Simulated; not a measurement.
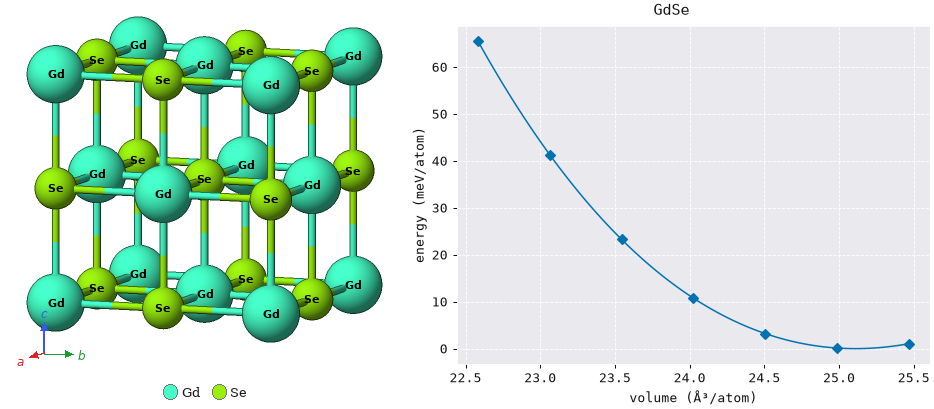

The picture above shows the energy against volume for GdSe, space group Fm-3m (No. 225). The conventional cell is drawn beside the plot.

Structure:
```
CELL_PARAMETERS angstrom
0.00000 2.88550 2.88550
2.88550 0.00000 2.88550
2.88550 2.88550 0.00000
ATOMIC_POSITIONS crystal
Gd 0.00000 0.00000 0.00000
Se 0.50000 0.50000 0.50000
```

How it was computed, with an electronic-structure code: all-electron LAPW DFT, collinear spins; energies at scaled volumes of the given cell, shape and fractions fixed, counted from the fit's minimum, third-order Birch-Murnaghan fit. Level: PBE, collinear spin.

k mesh 8×8×8; occupations Fermi–Dirac; smearing width 0.05 eV; potentials all electron LAPW, scalar relativistic; program settings basis error eV/atom 0.0005.

This calculation gives: equilibrium volume 25.11 Å³/atom and bulk modulus 67.9 GPa.

Now Se is replaced by Te on all its sites, which gives GdTe in the same structure. The second calculation uses k mesh 7×7×7. What happens?

The equilibrium volume rises from 25.11 to 30.72 Å³/atom (+22 %) and the bulk modulus falls from 67.9 to 52.1 GPa (−23 %).

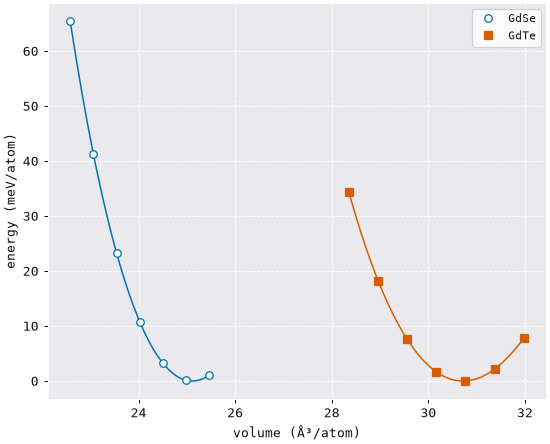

The two results together.

V0 and the bulk modulus come from third-order Birch–Murnaghan fits.

Cost: of two timed runs behind this (PBE equation of state; inputs of 2 atoms), the shorter took 2.1 min of wall time and the longer 2.2 min, on 2 threads of Arm Neoverse V1 or Arm Neoverse V2. The hosts were shared, and the program was a development build.
